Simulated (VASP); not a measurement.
Crystal: MnBr2, an entry of the Crystallography Open Database, as set up for an electronic-structure calculation.

```cif
data_structure
_symmetry_space_group_name_H-M 'P-3m1'
_symmetry_Int_Tables_number 164
_cell_length_a 3.8200
_cell_length_b 3.8200
_cell_length_c 6.1900
_cell_angle_alpha 90.000
_cell_angle_beta 90.000
_cell_angle_gamma 120.000
_cell_volume 78.23
loop_
_atom_site_label
_atom_site_type_symbol
_atom_site_symmetry_multiplicity
_atom_site_Wyckoff_symbol
_atom_site_fract_x
_atom_site_fract_y
_atom_site_fract_z
_atom_site_occupancy
Br1 Br 2 d 0.66667 0.33333 0.75000 1
Mn1 Mn 1 a 0.00000 0.00000 0.00000 1
```

What does its first Brillouin zone look like, and which path through it is standard?

Answer. It has a primitive hexagonal lattice (hP; extended symbol hP2). The zone is a hexagonal prism in its combinatorial type: 8 faces (6 with 4 edges, 2 with 6 edges), 18 edges, 12 vertices. Path: Γ–M–K–Γ–A–L–H–A | L–M | H–K.

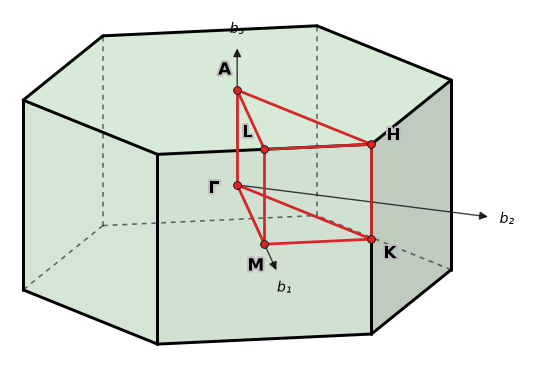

Labels and path follow the convention of Hinuma et al. (2017), as computed by seekpath; the arrows show the directions of the reciprocal primitive vectors b₁, b₂, b₃, in which coordinates are given; lengths include the factor 2π.

| point | k₁ | k₂ | k₃ | length of k (1/Å) |
| --- | --- | --- | --- | --- |
| Γ | 0 | 0 | 0 | 0.000 |
| A | 0 | 0 | 1/2 | 0.508 |
| K | 1/3 | 1/3 | 0 | 1.097 |
| H | 1/3 | 1/3 | 1/2 | 1.208 |
| M | 1/2 | 0 | 0 | 0.950 |
| L | 1/2 | 0 | 1/2 | 1.077 |

Run time: the PBE single point behind this (3 atoms in its input) took 2 min (wall time) on one MPI rank of Intel Xeon Platinum 8488C (Sapphire Rapids). The command was `mpirun -np 1 vasp_std > vasp.out`. The host was shared with other jobs, which can slow a run.
